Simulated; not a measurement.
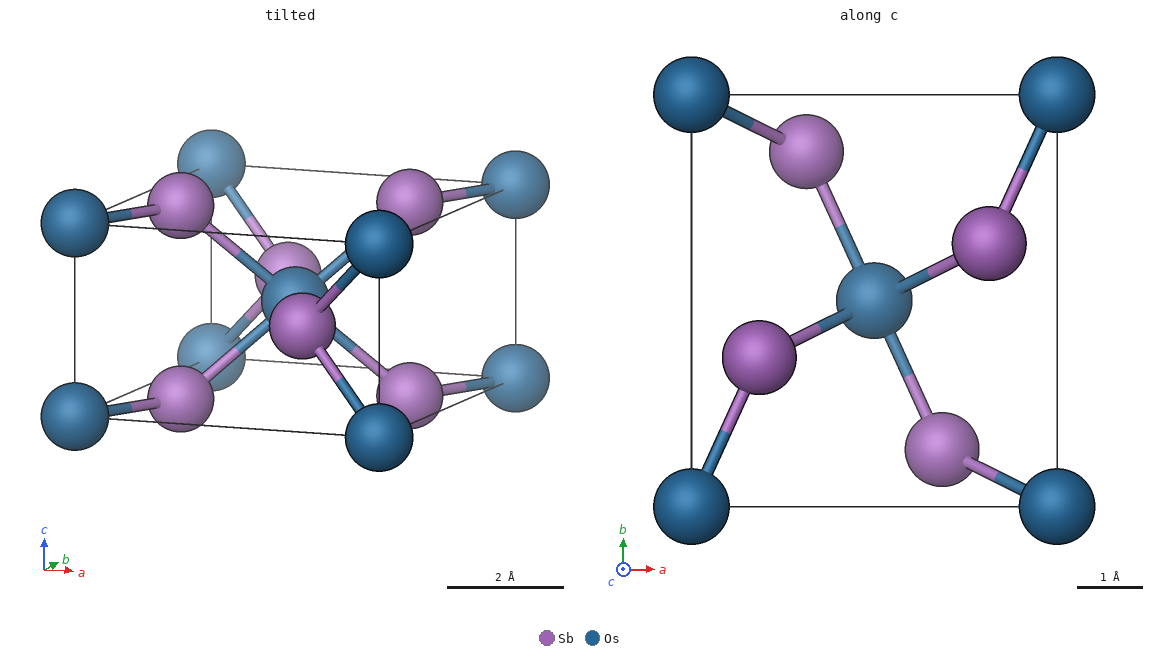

The image is a ball-and-stick drawing of a crystal, viewed slightly off an axis and along the c axis. The lines enclose the conventional unit cell; boundary atoms appear with their images.

Sb$_{2}$Os, space group Pnnm (No. 58), a = 5.656 Å, b = 6.373 Å, c = 3.393 Å, α = 90.00°, β = 90.00°, γ = 90.00°. Provenance: a structure listed in the Materials Project. The cell was then strained or its atoms displaced on purpose. It was run through an electronic-structure code as a DFT input.

This one geometry was computed with an electronic-structure code (DFT, plane waves, PAW) at three levels of theory: r2SCAN, PBE and HSE06. It was relaxed with r2SCAN and then strained.

Question: Which level gives the highest pressure at this volume, and what does that say about its equilibrium volume?

Answer: Highest: PBE (17.4 GPa), which points to the largest equilibrium volume. Lowest, with the smallest volume: HSE06 (11.9 GPa). Levels within 0.5 GPa of each other can't be told apart.

Question: How does the band gap change with the level of theory?

Answer: PBE: a gap of 0.07 eV, indirect; r2SCAN: a gap of 0.25 eV, indirect; HSE06: a gap of 0.52 eV, indirect.

Question: Collect the results in a table.

Answer:
| level | cutoff (eV) | k-mesh of the run's cell | gap (eV) | pressure (GPa) |
| --- | --- | --- | --- | --- |
| r2SCAN | 500 | 4×4×8 | 0.25 | 14.9 |
| PBE | 420 | 4×4×8 | 0.07 | 17.4 |
| HSE06 | 420 | 4×2×4 | 0.52 | 11.9 |

Gaps are taken on the k-mesh or band path of each run.

Wall times with 6 atoms in the input: PBE single point, 5 s; r2SCAN single point, 12 s; HSE06 single point, 95 s. They ran on 4 threads of Arm Neoverse V2. Launch command: `dft run input.yaml --threads 4 --pin off --max-ram 4608MiB --backend cpu --events-out ev --progress --plain --runs-dir out`. Each time covers all that its run computed. The hosts were shared, and the program was a development build.
